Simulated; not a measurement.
# Si2W (I4/mmm): notebook

One crystal, Si2W, is run at these levels: PBEsol+D3(BJ), PBEsol+D4, RPBE+D3(BJ); tasks: relaxation of cell and atoms.

Program: an electronic-structure code. These are calculated values, not measurements. Logs are shortened: lines on timing, memory, paths and dates and some standing lists are left out, and cuts for length are marked.

## (1) Starting point

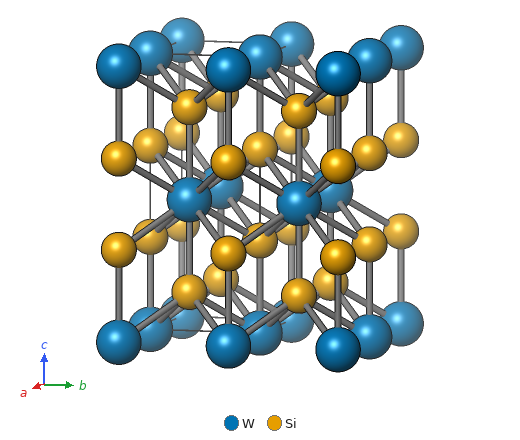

The structure, seen slightly off an axis (tungsten blue, silicon amber).

## (2) Relaxation of cell and atoms, PBEsol+D3(BJ)

input.yaml

```yaml
crystal:
  lattice:
    - [-1.6069, 1.6069, 3.91495]
    - [1.6069, -1.6069, 3.91495]
    - [1.6069, 1.6069, -3.91495]
  atoms:
    - { symbol: W, position: [0.0, 0.0, 0.0] }
    - { symbol: Si, position: [0.6653, 0.6653, 0.0] }
    - { symbol: Si, position: [0.3347, 0.3347, 0.0] }
hamiltonian:
  xc: pbesol
  pseudopotentials: { kind: paw }
  dispersion: d3bj
kpoints:
  mp_grid: { grid: [12, 12, 12] }
scf:
  occupations: { method: fermi_dirac, width: 0.05 }
output:
  forces: true
  stress: true
relax:
  f_tol: 0.01
  max_steps: 40
  cell: { stress_tol: 0.05 }
```

Potentials or basis: built-in PAW.

The run is started by

```console
$ dft run input.yaml --threads 2 --pin off --max-ram 5632MiB --backend cpu --events-out ev --progress --plain --runs-dir out
```

What it wrote:

```text
Warning: RAYON_NUM_THREADS=2 ignored (pool sized by the plan → 2); use --threads N
Engine: dft, x86_64-unknown-linux-gnu
Pseudopotentials: kind: paw
Pseudopotential: W, paw, valence charge 14, recommended cutoff 420 eV (normal), W.paw
Pseudopotential: Si, paw, valence charge 4, recommended cutoff 420 eV (normal), Si.paw
Functional definition: PBEsol
  exchange = pbesol_x
  correlation = pbesol_c
Crystal: 3 atoms, lattice volume = 40.436 Å³
Basis set: ecut = 420 eV, 793 PW (Γ), exchange–correlation on 64×64×64 points (8 copies of the dense FFT grid, shifted against one another)
Bands: 15, of which v1, the nominal top of the filled ones, is band 11 counted from 1 (10 counted from 0)
Symmetry: 16 space group operations
Space group: I4/mmm (ITA 139), of the structure as read, at distance tolerance 3.4e-5 Å
k-points: 163 of 1728
Non-local potential: W, projectors of the file, l = 0: 3, l = 1: 2, l = 2: 2, l = 3: 1
Non-local potential: Si, projectors of the file, l = 0: 2, l = 1: 2, l = 2: 2
PAW form: soft (Blöchl's): semilocal exchange-correlation on the pseudo side does not see the compensation charge
PAW frozen core: W, regenerated for the run's functional, and the local potential with it (the file was generated under x = pbe(κ = 0.804, μ = 0.2195149727645171), c = pbe(β = 0.06672455060314922))
PAW frozen core: Si, regenerated for the run's functional, and the local potential with it (the file was generated under x = pbe(κ = 0.804, μ = 0.2195149727645171), c = pbe(β = 0.06672455060314922))
PAW one-centre angular grid: W, 590 points (default); XC on 64 Gauss nodes
PAW one-centre angular grid: Si, 110 points (default); XC on 64 Gauss nodes
Initial density: superposition of atomic densities (neutral atoms: chi_scale 0, normalization atom), corrected by the library's trained network
Initial wavefunctions: pseudopotential atomic-orbital guess
Functional: x = pbesol(κ = 0.804, μ = 0.12345679012345678), c = pbesol(β = 0.046)
SCF iter   1: F=—  HF=-11502.527025 eV  |F-HF|=—  |Δ(HF+E_count)|=         —  Δρ=4.47e-3  dr2=6.53e-3  ethr=1.77e-3  ⟨swp⟩=5.4  Hψ=14288  notcnv=0
preconditioner: auto → Kerker (q_TF=auto, 2.465 Å⁻¹)  [metal: Δε(μ)=0.083 eV  Ē_g=8.107 eV  σ=0.050 eV  W_gap=0.38  n_scr=10 (ndim 8)  ℏωp=21.8 eV  f_vac=0.000  D(μ)=0.22/eV (n_scr^D=0)]
SCF iter   2: F=—  HF=-11502.526084 eV  |F-HF|=—  |Δ(HF+E_count)|=   9.41e-4  Δρ=2.33e-3  dr2=1.11e-3  ethr=2.97e-5  ⟨swp⟩=1.0  Hψ=3754  notcnv=0
SCF iter   3: F=—  HF=-11502.526002 eV  |F-HF|=—  |Δ(HF+E_count)|=   8.15e-5  Δρ=6.05e-4  dr2=8.83e-5  ethr=5.05e-6  ⟨swp⟩=1.9  Hψ=3351  notcnv=0
SCF iter   4: F=—  HF=-11502.525983 eV  |F-HF|=—  |Δ(HF+E_count)|=   1.88e-5  Δρ=6.44e-5  dr2=1.49e-6  ethr=4.01e-7  ⟨swp⟩=2.6  Hψ=3607  notcnv=0
iter 5 did not close the SCF: its close was put off for the readings that it lacked (scf_convergence_deferred on its scf_iter line)
SCF iter   5: F=-11502.525983 eV  HF=-11502.525983 eV  |F-HF|=1.09e-8  |Δ(HF+E_count)|=   3.30e-7  Δρ=9.32e-6  dr2=3.17e-8  ethr=6.77e-9  ⟨swp⟩=2.3  Hψ=3489  notcnv=0
SCF iter   6: F=-11502.525983 eV  HF=-11502.525983 eV  |F-HF|=7.71e-10  |Δ(HF+E_count)|=   3.97e-9  Δρ=1.55e-6  dr2=1.25e-9  ethr=1.44e-10  ⟨swp⟩=2.1  Hψ=8325  notcnv=0
SCF 1 converged in 6 iterations: F = -11502.525983 eV  dr2 = 1.25e-9
relax step   1: F+E_penalty+E_count = -11502.52598316 eV  Δ(F+E_penalty+E_count) = +0.000e0 eV  max|allowed force component| = 1.815e-2 eV/Å  Δτ_max = 0.0000 Å  P = -8.519 GPa  Ω = 40.436 Å³  (6 SCF iters, dr2 threshold 1.00e-7 eV, accepted)
[... 19 lines left out ...]
relax step   4: F+E_penalty+E_count = -11502.56759650 eV  Δ(F+E_penalty+E_count) = -9.086e-5 eV  max|allowed force component| = 1.102e-2 eV/Å  Δτ_max = 0.0010 Å  P = -0.024 GPa  Ω = 38.955 Å³  energy of the carried Pulay correction = +4.393e-4 eV  (3 SCF iters, dr2 threshold 2.36e-7 eV, accepted)
[... 8 lines left out ...]
relax step   5: F+E_penalty+E_count = -11502.56760417 eV  Δ(F+E_penalty+E_count) = -7.662e-6 eV  max|allowed force component| = 1.585e-3 eV/Å  Δτ_max = 0.0004 Å  P = +0.006 GPa  Ω = 38.949 Å³  energy of the carried Pulay correction = +4.411e-4 eV  (4 SCF iters, dr2 threshold 7.59e-9 eV, accepted)
[... 9 lines left out ...]
relax step   6: F+E_penalty+E_count = -11502.56721276 eV  Δ(F+E_penalty+E_count) = +3.914e-4 eV  max|allowed force component| = 1.667e-3 eV/Å  Δτ_max = 0.0000 Å  P = -0.006 GPa  Ω = 38.949 Å³  stress off target by 1.48e-2 GPa  SCF on the basis re-selected at this cell (its energy is not comparable with the rows above)  (4 SCF iters)
basis re-selected at this cell: Δ(F+E_penalty+E_count) = +3.914e-4 eV, ΔP = -0.011 GPa vs the last step (what re-selecting the basis moved, of the pressure what is left beyond the Pulay correction that the steps carried, after the strain that the cell walked since its last selection, with what the two solves' SCF thresholds leave and, on support functions, any second-order correction that the steps lacked; it is no measure of the basis error at this ecutwfc). The dense FFT grid was sized anew with the basis: this SCF ran on 30×30×30 points, the steps before it on 32×32×32, so part of this shift can come from that change (see relax.cell in the input reference). This SCF's stress stands 1.48e-2 GPa from its target on what of the cell is left free (relax.cell.stress_tol is 5.00e-2 GPa) and its largest allowed force component is 1.67e-3 eV/Å (relax.f_tol is 1.00e-2 eV/Å): within both
SCF converged after 4 iterations
Free energy (F): -11502.567213 eV
Harris-Foulkes:  -11502.567213 eV  (|F-HF|=5.46e-12)
Internal energy: -11502.565475 eV  (E = F + TS)
E sigma→0 (E₀):  -11502.566344 eV
Entropy (-TS):   -0.001738 eV (-0.579 meV/atom)
Fermi energy:    17.402848 eV
--- Per-component energies (eV) ---
  E_band       = -67.775112
  E_kinetic    = 545.401519
  E_local      = -924.643279  (includes V_loc(G=0)·N_el)
  E_nonlocal   = 54.055917
  E_hartree    = 365.637234
  E_xc         = -381.029788
  E_vxc        = -340.771480  (∫ρ·V_xc dr)
  E_paw        = -9434.579268  (= ΣΔE_a)
  E_vpaw       = -133.092229  (= ΣTr[D̂ρ^β])
  E_aug_tail   = -0.000071  (compensation charges beyond the density's cutoff)
  E_ewald      = -1725.998487
  E_disp       = -1.694164  (pairwise vdW)
  E_core_change = 0.284913  (= ΣΔE_core)
  E_smearing   = -0.001738  (= −TS)
  E_closure    = 0.000000  (closes the sum)
  Σ components = -11502.567213   (vs F -11502.567213, Δ=0.00e0)
--- Forces (eV/Å), atoms counted from 1 ---
  atom   1  W      0.00000000     0.00000000    -0.00000000
  atom   2  Si    -0.00000000     0.00000000     0.00166688
  atom   3  Si    -0.00000000     0.00000000    -0.00166688
  max |Σ_I F_I| component: 4.16e-17 eV/Å
--- Stress (GPa, compression-positive) ---
       -0.000909       0.000000      -0.000000
        0.000000      -0.000909       0.000000
       -0.000000      -0.000000      -0.014821
  P = ⅓ Tr σ = -0.0055 GPa (-0.055 kbar)
--- Relaxed structure (5 steps of the walk, 5 accepted, 1 SCFs on fresh bases) ---
  F+E_penalty+E_count = -11502.56721276 eV   max|allowed force component| = 1.667e-3 eV/Å   (the final SCF, on the basis selected at the relaxed cell)
  cell:  # Å, volume = 38.9486 Å³
    - [-1.5847395951740801, 1.5847395951740801, 3.8771855244877247]
    - [1.5847395951740801, -1.5847395951740801, 3.8771855244877247]
    - [1.5847395951740801, 1.5847395951740801, -3.8771855244877247]
  atoms:
    - { symbol: W, position: [1.384694788548389e-20, 1.3846947885484226e-20, 2.9994649969080835e-34] }
    - { symbol: Si, position: [0.6659798883140317, 0.6659798883140317, -1.3403002623584951e-34] }
    - { symbol: Si, position: [0.3340201116859684, 0.3340201116859684, -1.5779430263050036e-34] }
```

Run time: 9.3 s. Hardware: 2 threads of Intel Xeon Platinum 8488C (Sapphire Rapids), shared host; peak memory 0.48 GiB.

What came out:

```yaml
Free_energy: -11502.5672 eV
Relaxed_volume: 12.98 Å³/atom
Relaxed_cell: a = 4.478 Å, b = 4.478 Å, c = 4.478 Å, α = 138.55°, β = 138.55°, γ = 60.06°
Space_group_after_relaxing: I4/mmm (No. 139)
Energy_gained_by_relaxing: 13.7 meV/atom
Ionic_steps: 6
Pressure_after_relaxing: 0.0 GPa
```

The path:
| step | energy change (eV) | largest force (eV/Å) | volume (Å³) |
| --- | --- | --- | --- |
| 1 | 0.0000 | 0.0182 | 40.44 |
| 2 | -0.0328 | 0.1167 | 38.35 |
| 3 | -0.0415 | 0.0302 | 38.99 |
| 4 | -0.0416 | 0.0110 | 38.95 |
| 5 | -0.0416 | 0.0016 | 38.95 |
| 6 | -0.0412 | 0.0017 | 38.95 |

Final structure:
```
W Si
1.0
    -1.58474    1.58474    3.87719
     1.58474   -1.58474    3.87719
     1.58474    1.58474   -3.87719
W Si
1 2
Direct
  0.00000 0.00000 0.00000
  0.66598 0.66598 0.00000
  0.33402 0.33402 0.00000
```

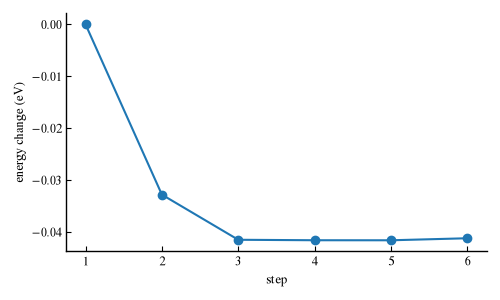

Energy along the run.

Caveat: the plane-wave basis is chosen anew once the cell has moved, so the energies of steps on either side of that aren't comparable. The run has no spin-orbit coupling, so splittings on W are missing.

## (3) Relaxation of cell and atoms, PBEsol+D4

input.yaml: that of step 2 with these lines changed.

```diff
@@ -12,3 +12,3 @@
   pseudopotentials: { kind: paw }
-  dispersion: d3bj
+  dispersion: d4
 kpoints:
```

Potentials or basis: built-in PAW.

The run is started by

```console
$ dft run input.yaml --threads 2 --pin off --max-ram 5632MiB --backend cpu --events-out ev --progress --plain --runs-dir out
```

It took 8.4 s on 2 threads of Intel Xeon Platinum 8488C (Sapphire Rapids), shared host; peak memory 0.47 GiB.

It converged, with:

* Free energy: -11501.9112 eV
* Relaxed volume: 13.16 Å³/atom
* Relaxed cell: a = 4.496 Å, b = 4.496 Å, c = 4.496 Å, α = 138.52°, β = 138.52°, γ = 60.10°
* Space group after relaxing: I4/mmm (No. 139)
* Energy gained by relaxing: 5.8 meV/atom
* Ionic steps: 5
* Pressure after relaxing: 0.0 GPa
* Largest force after relaxing: 0.008 eV/Å

Forces on the atoms (eV/Å):
```
W    0.000  0.000  0.000
Si   0.000  0.000  0.008
Si   0.000  0.000 -0.008
```

The path:
```csv
step,energy change (eV),largest force (eV/Å),volume (Å³)
1,0.0000,0.0223,40.44
2,-0.0140,0.0746,39.07
3,-0.0176,0.0226,39.48
4,-0.0177,0.0083,39.47
5,-0.0174,0.0083,39.47
```

Final structure:
```xyz
3
Lattice="-1.5922 1.5922 3.8919 1.5922 -1.5922 3.8919 1.5922 1.5922 -3.8919" Properties=species:S:1:pos:R:3 pbc="T T T"
W     0.0000    0.0000    0.0000
Si    0.0000    0.0000    5.1822
Si    0.0000    0.0000    2.6016
```

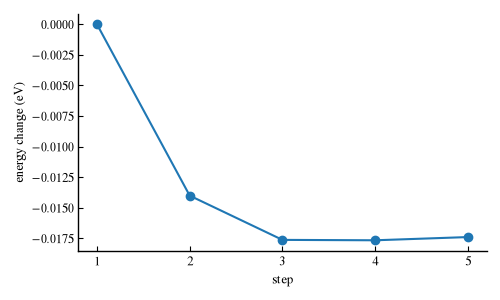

Energy along the run.

Caveat: the plane-wave basis is chosen anew once the cell has moved, so the energies of steps on either side of that aren't comparable. The run has no spin-orbit coupling, so splittings on W are missing.

## (4) Relaxation of cell and atoms, RPBE+D3(BJ)

input.yaml: that of step 3 with these lines changed.

```diff
@@ -10,5 +10,5 @@
 hamiltonian:
-  xc: pbesol
+  xc: rpbe
   pseudopotentials: { kind: paw }
-  dispersion: d4
+  dispersion: d3bj
 kpoints:
@@ -20,2 +20,6 @@
   stress: true
+  write_density: true
+  write_potential: true
+  elf: true
+  volumetric_format: npy
 relax:
```

The run is started by

```console
$ dft run input.yaml --threads 2 --pin off --max-ram 5632MiB --backend cpu --events-out ev --progress --plain --runs-dir out
```

Wall time 11 s (2 threads of Intel Xeon Platinum 8488C (Sapphire Rapids), shared host); peak memory 0.48 GiB.

The run converged. Its results:

| Item | Value |
| --- | --- |
| Free energy | -11686.2312 eV |
| Relaxed volume | 11.77 Å³/atom |
| Relaxed cell | a = 4.358 Å, b = 4.358 Å, c = 4.358 Å, α = 138.99°, β = 138.99°, γ = 59.39° |
| Space group after relaxing | I4/mmm (No. 139) |
| Energy gained by relaxing | 199.9 meV/atom |
| Ionic steps | 6 |
| Pressure after relaxing | 0.0 GPa |
| Band gap on the k mesh | none (metal or under the smearing width) |

Step by step:
```
step  energy change (eV)  largest force (eV/Å)  volume (Å³)
   1              0.0000                0.2068        40.44
   2             -0.5943                0.4006        35.52
   3             -0.6009                0.0202        35.25
   4             -0.6010                0.0037        35.31
   5             -0.6010                0.0002        35.30
   6             -0.5997                0.0001        35.30
```

Final structure:
```yaml
crystal:
  lattice:
    - [-1.52674, 1.52674, 3.78602]
    - [1.52674, -1.52674, 3.78602]
    - [1.52674, 1.52674, -3.78602]
  atoms:
    - { symbol: W, position: [0.00000, 0.00000, 0.00000] }
    - { symbol: Si, position: [0.66836, 0.66836, 0.00000] }
    - { symbol: Si, position: [0.33164, 0.33164, 0.00000] }
```

Levels at points of the mesh, in eV from the Fermi level:
```
              k point  band 7  band 8  band 9  band 10  band 11  band 12  band 13  band 14  band 15
   (0.00, 0.00, 0.00)   -4.08   -3.88   -3.31    -3.31     0.84     2.18     3.66     3.74     3.74
  (0.00, 0.00, -0.50)   -6.79   -5.71   -5.58    -4.04    -1.68     3.03     3.74     3.88     4.01
  (0.00, -0.50, 0.00)   -6.44   -5.33   -3.44    -3.10    -0.66     2.97     3.41     4.07     5.31
(-0.50, -0.50, -0.50)   -4.71   -3.20   -0.85    -0.85    -0.68    -0.68     1.07     4.67     5.87
```

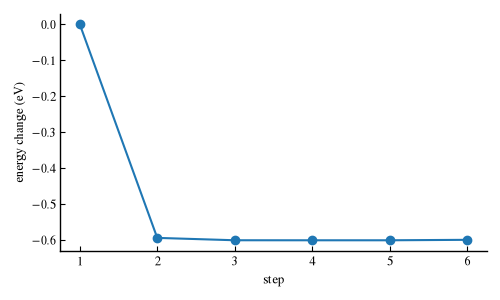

Energy along the run.

Axes a, b and c in the maps are those of the conventional cell.

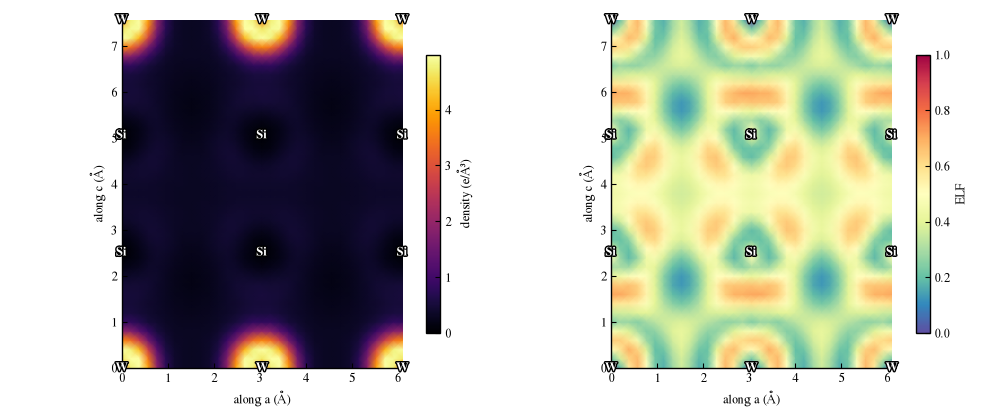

Density (left) and ELF (right) in the ac plane at y = 0.000 (fractional), which holds W and Si. Only atoms in the plane are labelled. Both are smooth PAW fields of the valence electrons: close to the nuclei they are not physical.

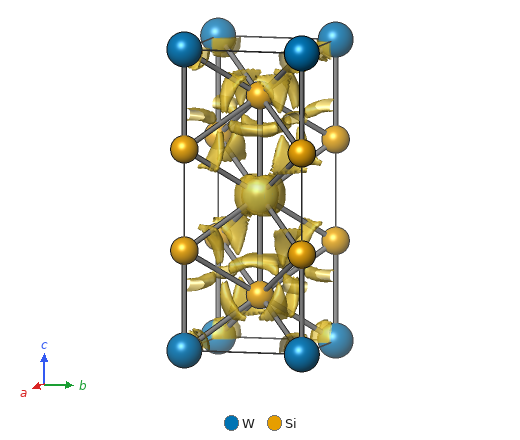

Surface of ELF = 0.66, just under the lower of the main maxima, in one cell; it is cut at the cell's faces.

The highest ELF values outside the cores: 0.72 on the Si–W line, 1.0 Å from Si.

Caveat: the plane-wave basis is chosen anew once the cell has moved, so the energies of steps on either side of that aren't comparable; the volume moved by -13 % from the deposited cell, more than functionals usually miss. Zero-point motion and thermal expansion aren't in these numbers.

## (5) Overview

```csv
level,pressure (GPa),V0 (Å³/atom)
PBEsol+D3(BJ),0.0,12.98
PBEsol+D4,0.0,13.16
RPBE+D3(BJ),0.0,11.77
```

Alike in all rows: task relaxation of cell and atoms; potentials or basis built-in PAW; no spin polarisation; cell relaxed; k mesh 12 × 12 × 12; cutoff (eV) 420; smearing fermi-dirac 0.05 eV.

Caveats: the plane-wave basis is chosen anew once the cell has moved, so the energies of steps on either side of that aren't comparable; the volume moved by -13 % from the deposited cell, more than functionals usually miss (some runs).

Total energies depend on the potentials used, so only differences within one code and one set of settings carry meaning.
